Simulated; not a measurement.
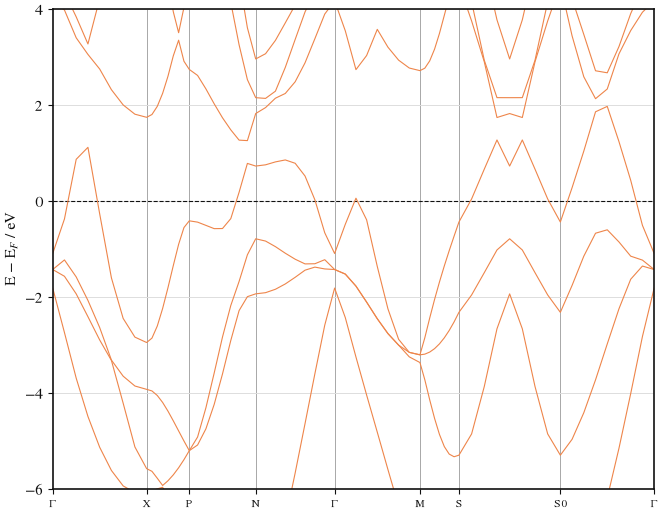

Band structure. Energies are counted from the Fermi level. The path runs straight from each named point to the next.

> Which of these calculations gave it?
A. Os, space group P6_3/mmc (No. 194), 2 atoms in the cell; PBEsol
B. SnP, space group I4mm (No. 107), 2 atoms in the cell; PBEsol
C. TiSi₂, space group P-1 (No. 2), 6 atoms in the cell, equal xy, yz and zx shear strains of +2 %; PBE

B. A metal: 1 band crosses the Fermi level along this path. Bands cross the Fermi level on Γ–X, P–N, N–Γ, Γ–M, S–S0 and S0–Γ, and not on X–P and M–S. At N the nearest levels lie 0.79 eV below and 0.73 eV above the Fermi level. A body-centred tetragonal lattice: the path Γ–X–P–N–Γ–M–S–S0–Γ runs through the special points of its Brillouin zone.

Computed with an electronic-structure code: DFT, PBEsol, all-electron PAW with datasets made for the crystal, scalar-relativistic, no spin polarisation, 13×13×13 k mesh, 240 eV cutoff.

The atoms aren't at rest in this cell (largest force 0.4 eV/Å), so the relaxed material can differ.

Run times: 3 timed runs behind this (inputs of 2 to 6 atoms) took 18 s to 1.7 min of wall time each, on 1 to 2 threads of Intel Xeon 6975P-C (Granite Rapids) or Intel Xeon Platinum 8488C (Sapphire Rapids). The hosts were shared, so the times are rough. The program was a development build.
